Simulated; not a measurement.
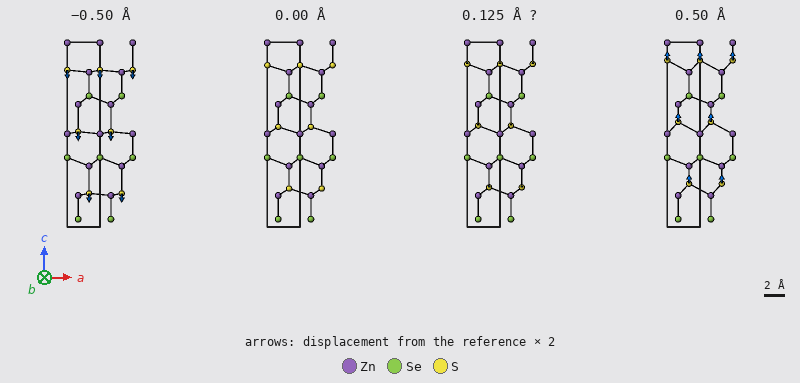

Solid Zn2SeS (R3m): the whole S sublattice is shifted rigidly, towards the nearest copy of atom 1 (Zn) at 2.329 Å, all else fixed. Style: ball-and-stick. Shown: the conventional cell (3 times the calculation's cell), repeated 2 × 2 × 1 with one cell outlined, along the b axis. Blue arrows: displacements from the reference. Lengths and directions refer to the drawn axes.

All numbers below come from DFT PBEsol, scalar-relativistic, plane waves, PAW. Set-up: plane-wave cutoff 420 eV; k-point mesh 9 × 9 × 9; occupations gaussian; smearing width 0.05 eV; no spin polarisation. Energies (free energies at the smearing named) are counted from the cell as listed in its source, which wasn't relaxed.

```json
{"displacement (Å)": "−0.500", "energy change (eV/cell)": "0.63"}
{"displacement (Å)": "−0.250", "energy change (eV/cell)": "0.20"}
{"displacement (Å)": "0.000", "energy change (eV/cell)": "0.00"}
{"displacement (Å)": "0.125", "energy change (eV/cell)": "?"}
{"displacement (Å)": "0.375", "energy change (eV/cell)": "0.96"}
{"displacement (Å)": "0.500", "energy change (eV/cell)": "2.04"}
```

> Fill in the missing row.

A straight line between the two neighbours gives 0.32 eV/cell. A cubic through the four nearest rows (−0.250, 0.000, 0.375, 0.500) gives, with Lagrange weights, (−0.1000)(0.20) + (0.7500)(0.00) + (0.6000)(0.96) + (−0.2500)(2.04) = 0.05 eV/cell. The calculation gives 0.08 eV/cell, so the cubic is 0.03 eV/cell too low and the straight line 0.24 eV/cell too high, as the curve bends upwards here.

The whole profile:

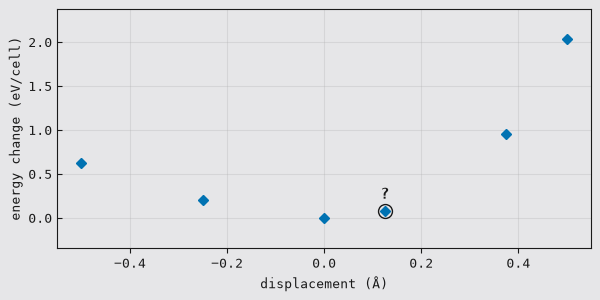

Cost: 5 of the runs behind this (PBEsol single point; inputs of 4 atoms) took 19 to 20 s of wall time each (median 19 s), on one thread (processor not recorded). The program was a development build.
